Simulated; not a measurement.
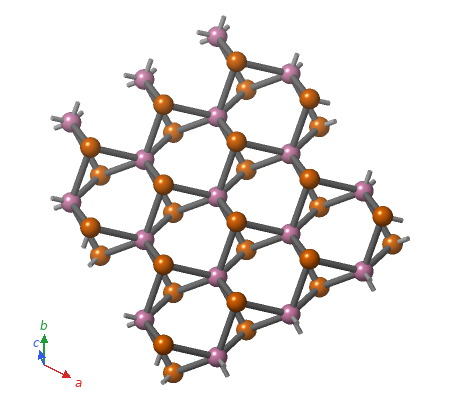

The net above was derived from one of the structures below (computed or model cells, partly hypothetical) by pruning terminal atoms and folding two-connected atoms into edges (only the bonds listed count; of a layer or chain structure one layer or chain is shown).

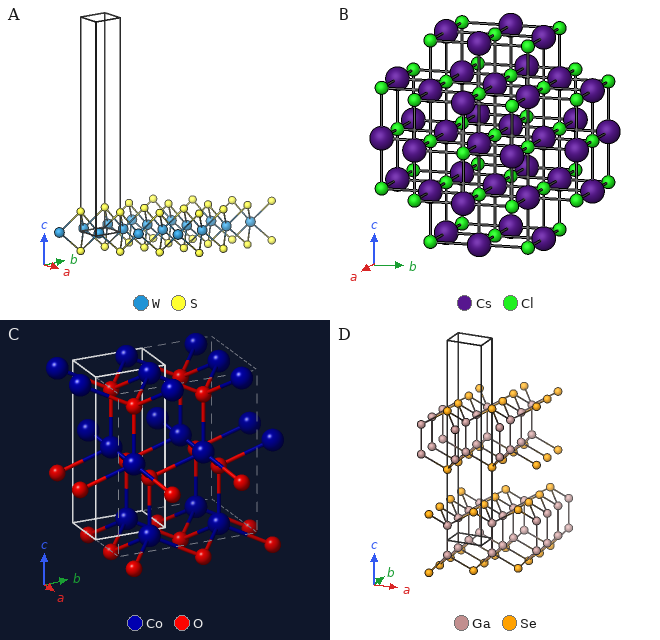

A: WS2 (bonds: S–W below 2.7 Å)
B: CsCl (bonds: Cl–Cs below 4 Å)
C: CoO (bonds: Co–O below 2.2 Å)
D: GaSe (bonds: Ga–Ga below 2.7 Å and Ga–Se below 2.8 Å)
All are geometries used in or obtained from electronic-structure calculations.

Which structure gives this net?

A, WS2: a binodal (3,6)-connected, two-periodic (layers) net; S is a 3-connected node; W is a 6-connected node, in the ratio 2:1. It is the net of the trigonal-prismatic layers of 2H-MoS2. The others give a uninodal 6-connected, three-periodic net (B), a uninodal 4-connected, three-periodic net (C) and a binodal (3,4)-connected, two-periodic (layers) net (D).

Timing: 3 of the runs behind this (inputs of 2 to 8 atoms) took 2.7 s to 4.8 min of wall time each, on 1 to 2 threads of various Arm Neoverse processors. The hosts were shared, so the times are rough. The program was a development build.
